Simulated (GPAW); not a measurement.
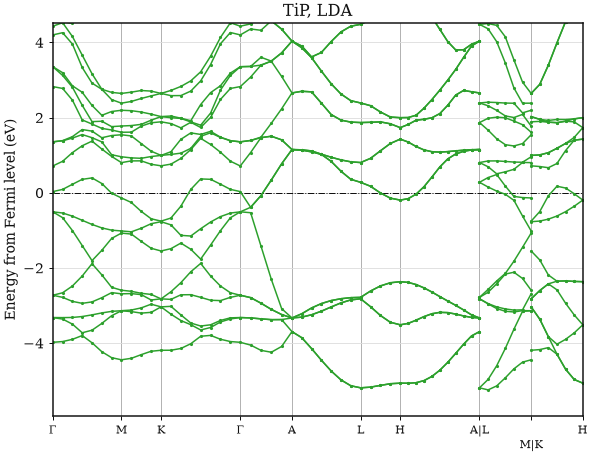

Band structure. Energies are counted from the Fermi level.

Question: Which Bravais lattice do the labels of the path belong to?

Answer: A hexagonal (primitive) lattice: the path Γ–M–K–Γ–A–L–H–A|L–M|K–H runs through the special points of its Brillouin zone.

Calculation on TiP, space group P6_3/mmc, 4 atoms in the cell; a = 4.234 Å, c = 4.871 Å (hexagonal axes).

Method: LDA, the program's PAW data sets (release 1.2.1) made for this functional, no spin polarisation, no spin-orbit coupling, 6×6×5 k mesh, 600 eV cutoff, Fermi-Dirac smearing of 0.05 eV (GPAW 26.7.0).

Question: Does this material conduct, going by its bands?

Answer: A metal: 2 bands cross the Fermi level along this path.

Question: Which levels at M lie nearest to the Fermi level?

Answer: At M the nearest levels lie 0.14 eV below and 0.80 eV above the Fermi level.

The k mesh is thin for a metal, so its Fermi level is uncertain. The cell is at −6 GPa in this functional. The cell comes from a database of computed structures, and whether it is the stable form of this composition wasn't checked. Bands are joined in order of energy, so crossings between the computed points show as kinks or gaps.

Time and hardware: the LDA band structure behind this (4 atoms in its input) took 68 s of wall time on one thread of AMD EPYC 7R13 (Zen 3). The host was shared with other jobs.
